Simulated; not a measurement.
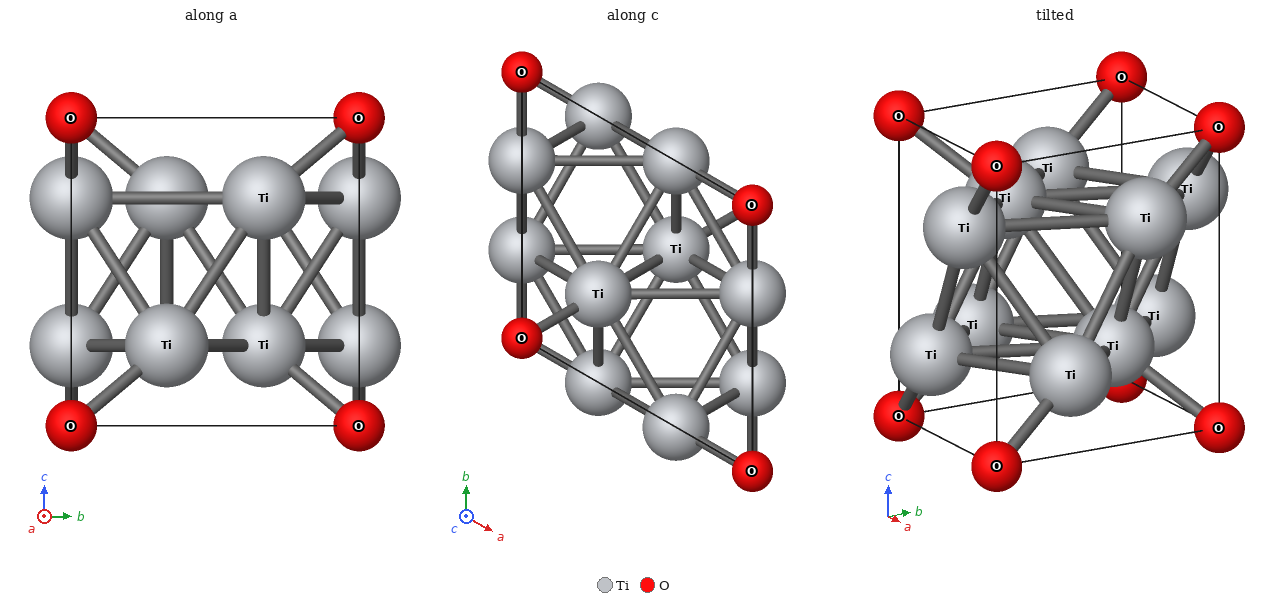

Shown here is a ball-and-stick view of the crystal, taken along the a axis, along the c axis and slightly off an axis. The frame is the conventional unit cell; atoms at its boundary are shown with their periodic copies.

Cell dimensions are a = 5.05 Å, b = 5.05 Å, c = 4.68 Å, α = 90.00°, β = 90.00°, γ = 120.00°.

> Which compound is drawn?

Ti₆O. The cell holds 6 Ti, 1 O, counting shared atoms by their share.

> Name the space group.

P-31m (No. 162), with Ti on 6k and O on 1a.

It derives from a structure as deposited in the Crystallography Open Database. It was relaxed at fixed volume with the program, DFT r2SCAN, scalar-relativistic, plane waves, PAW.

At this level of theory the run's own cell isn't at rest (compressed, at 5 GPa), so its distances can differ from those at equilibrium, the more so the softer the solid.

The r2SCAN fixed-volume relaxation behind this (7 atoms in its input) needed 5.4 min of wall time on 2 threads of Intel Xeon at 2.5 GHz (Skylake/Cascade Lake), with a peak memory of 1.1 GiB. The host was shared, and the program was a development build.
